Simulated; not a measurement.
System: Ca, space group Pm-3m (No. 221).

Starting cell:
```
CELL_PARAMETERS angstrom
3.48866 0.00000 0.00000
0.00000 3.48866 0.00000
0.00000 0.00000 3.48866
ATOMIC_POSITIONS crystal
Ca 0.00000 0.00000 0.00000
```

Calculation: homogeneous strain of a crystal along one Voigt pattern with engineering shear, fractional coordinates fixed, by plane-wave density functional theory with PAW datasets, free energies less that of the undisturbed cell; scalar-relativistic. Level: LDA, no spin polarisation.

```csv
setting,value
wave cutoff,420 eV
k mesh,14×14×14
occupations,Gaussian
smearing width,0.15 eV
k shift,"(0, 0, 0) (mesh steps)"
start,as given
strain pattern,"(1, 0, 0, 0, 0, 0) (xx yy zz yz xz xy with engineering shear)"
```

Predict the energy change against strain. The strain takes the values −0.0600, −0.0450, −0.0300, −0.0150, 0.0000, 0.0150, 0.0300, 0.0450, 0.0525, 0.0600.

The energy falls towards negative values, so the start isn't a stationary minimum along this path. The energy change is 4.83 meV/atom at strain −0.0600 and 34.81 meV/atom at 0.0600; the lowest computed point is at strain −0.0300 (−4.26 meV/atom). The slope of stress against strain at the start, which at zero pressure is the clamped-ion constant C11, is 39.5 GPa.

```json
{"strain": "-0.0600", "energy change (meV/atom)": "4.83"}
{"strain": "-0.0450", "energy change (meV/atom)": "-1.69"}
{"strain": "-0.0300", "energy change (meV/atom)": "-4.26"}
{"strain": "-0.0150", "energy change (meV/atom)": "-3.51"}
{"strain": "0.0000", "energy change (meV/atom)": "0.00"}
{"strain": "0.0150", "energy change (meV/atom)": "5.84"}
{"strain": "0.0300", "energy change (meV/atom)": "13.73"}
{"strain": "0.0450", "energy change (meV/atom)": "23.45"}
{"strain": "0.0525", "energy change (meV/atom)": "28.94"}
{"strain": "0.0600", "energy change (meV/atom)": "34.81"}
```

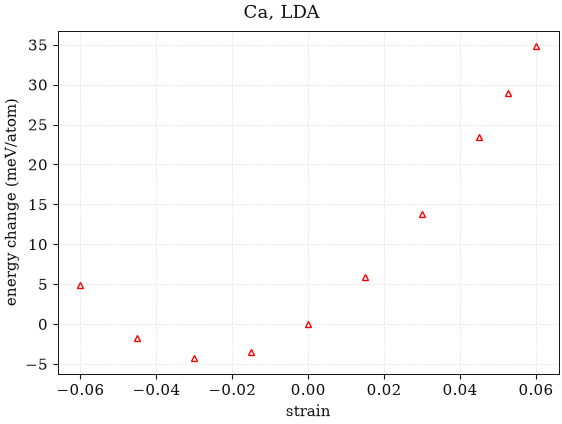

Limits of the calculation: reference crystal is not relaxed.

Cost: 9 of the runs behind this (LDA single point) took 3.2 to 11 s of wall time each (median 8.9 s), on one thread (processor not recorded). The program was a development build.
